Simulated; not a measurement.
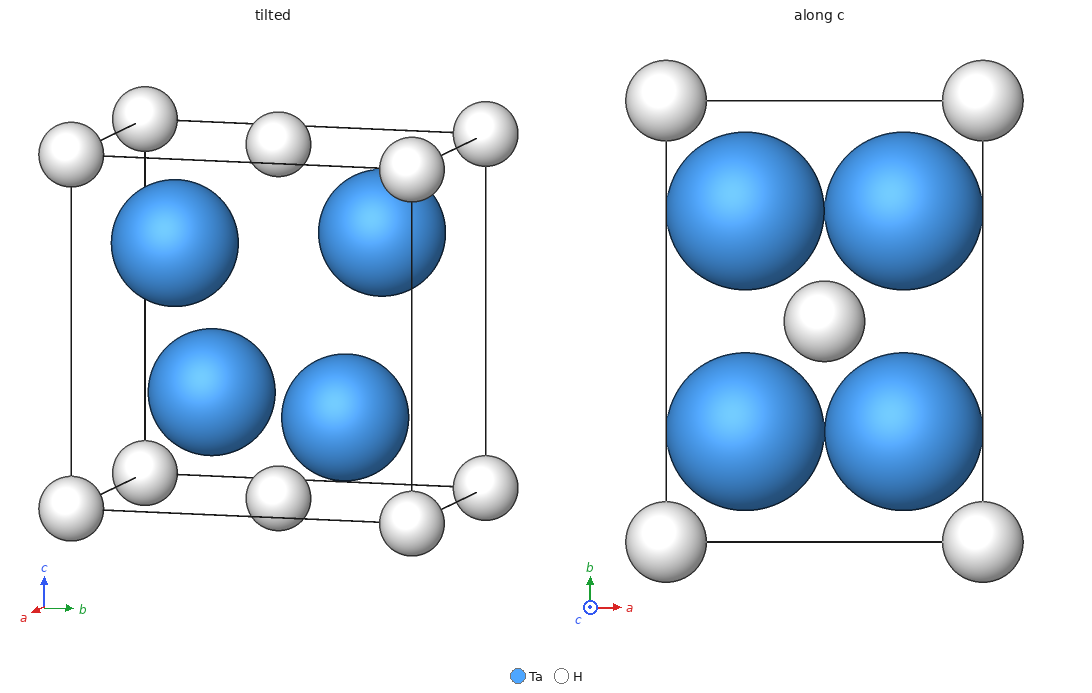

We look at a spheres-only model of the crystal slightly off an axis and along the c axis. Atoms at the boundary of the conventional unit cell (the box) are drawn once for each face, edge or corner they touch.

Ta₂H, space group C222 (No. 21), a = 3.424 Å, b = 4.771 Å, c = 4.798 Å, α = 90.00°, β = 90.00°, γ = 90.00°. The structure was taken from a structure listed in the Materials Project. Earlier steps of the study may have refined or changed the cell and positions. It was the input of a calculation with the program.

This one geometry was computed with an electronic-structure code (DFT, plane waves, PAW) at four levels of theory: LDA, PBE with spin-orbit coupling, r2SCAN and PBE.

Which level gives the highest pressure at this volume, and what does that say about its equilibrium volume?

Highest: PBE with spin-orbit coupling (-0.1 GPa) and PBE (0.0 GPa), which points to the largest equilibrium volume. Lowest, with the smallest volume: LDA (-10.7 GPa). Levels within 0.5 GPa of each other can't be told apart.

How does the band gap change with the level of theory?

All levels give a metal.

Collect the results in a table.

| level | cutoff (eV) | k-mesh of the run's cell | gap (eV) | pressure (GPa) |
| --- | --- | --- | --- | --- |
| LDA | 420 | 16×16×10 | metal | -10.7 |
| PBE with spin-orbit coupling | 420 | 16×16×10 | metal | -0.1 |
| r2SCAN | 500 | 16×16×10 | metal | -2.8 |
| PBE | 420 | 16×16×10 | metal | 0.0 |

Gaps are taken on the k-mesh, the band path or extra points of each run.

Wall times with 3 atoms in the input: LDA single point, 2.4 min; PBE single point, 2.4 min; PBE single point with spin-orbit coupling, 4.1 min; r2SCAN single point, 4.8 min. They ran on one thread of Arm Neoverse V1. Launch command: `dft run input.yaml --threads 1 --pin off --max-ram 2560MiB --backend cpu --events-out ev --progress --plain --runs-dir out`. The times give a sense of scale, and aren't a controlled comparison. The hosts were shared, so the times are rough. The program was a development build.
